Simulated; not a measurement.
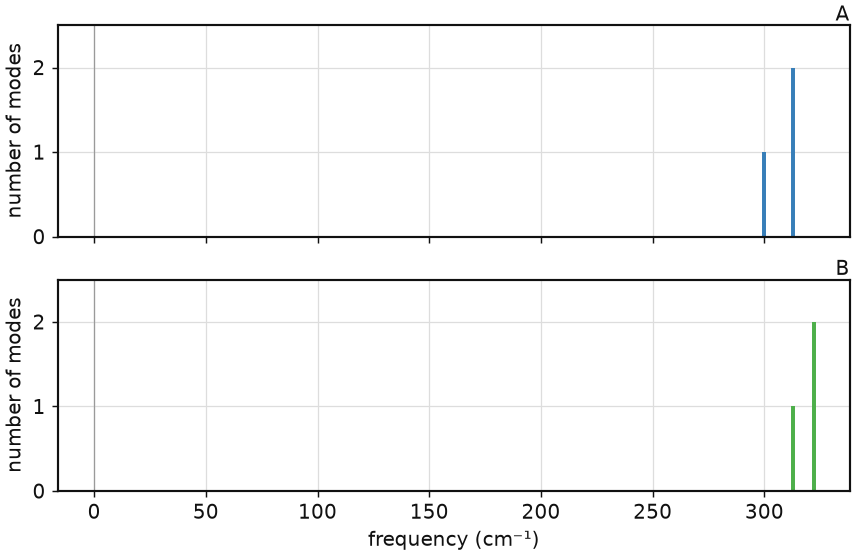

The figure compares two calculations of the zone-centre optical phonon frequencies (the three acoustic modes are left out). The first is for HfS, space group P-6m2 (No. 187).

Cell as given: a = 3.384 Å, b = 3.384 Å, c = 3.423 Å, α = 90.00°, β = 90.00°, γ = 120.00°; 2 atoms.

Method: harmonic phonon frequencies at the zone centre with atoms at rest in the given cell, without the long-range term of polar modes, the three translations left out, imaginary frequencies are negative; plane waves with PAW datasets, Γ-centred k mesh. Level: PBEsol, no spin polarisation.

- wave cutoff: 420 eV
- k mesh: 12×12×12
- occupations: Fermi–Dirac
- smearing width: 0.15 eV
- volume relative to the relaxed cell: 1.02
- phonon method: linear response

In the second, the cell is compressed by 2.0 % in volume, to 16.64 Å³/atom, with its shape relaxed.

**Which of A and B is the second calculation, and what did the change do?**

B. The highest mode rises from 313.0 to 322.0 cm⁻¹ (+2.9 %) and the lowest optical mode rises from 299.8 to 312.8 cm⁻¹ (+4.3 %). The shift of the highest mode amounts to a Grüneisen parameter of 1.43.

For both, limits of the calculation: metal sensitive to the k mesh.

Time and hardware: of two timed runs behind this (PBEsol phonon), the shorter needed 72 s of wall time and the longer 97 s, on one thread of Arm Neoverse V1 or Arm Neoverse V2. Launch command: `dft run input.yaml --threads 1 --pin off --max-ram 3072MiB --backend cpu --events-out ev --progress --plain --runs-dir out`. The hosts were shared, and the program was a development build.
